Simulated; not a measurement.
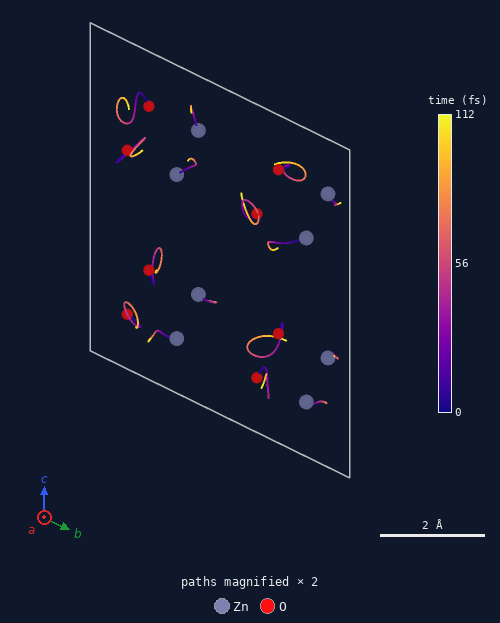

First-principles dynamics of a 16-atom cell of ZnO (set up in P6_3mc), 112 fs long. Lines trace each atom's path, coloured by time; spheres stand at the starting positions. The excursions are magnified 2 times. Seen along the a axis in the reduced simulation cell.

Theory: DFT PBE, scalar-relativistic, plane waves, PAW. Settings: plane-wave cutoff 420 eV; k-point mesh 2 × 2 × 2; Fermi-Dirac smearing 0.103 eV; volume 1.04 times that of the reference crystal; constant energy (NVE); velocities drawn for 1200 K; time step 4 fs.

Describe the motion.

In the second half of the run the atoms are, in the root-mean-square, this far from where they began (common drift taken out): Zn 0.26 Å, O 0.21 Å. The run lasts only 112 fs, too short to tell vibration from diffusion. The total energy stays between 0 and 2.5 meV per atom of its start. A straight-line fit has a slope that amounts to +0.26 meV per atom over 112 fs (0.4 % of the mean kinetic energy), and the ripple about it is 1.9 % of the kinetic energy's fluctuation. That is tolerable for a short run, though not tight (an offset or drift over 2 % of the kinetic energy, or a ripple over 7 %). The time step of 4 fs is long for the fastest vibrations here (lightest element oxygen).

The run took about 6 core-minutes on a shared host.
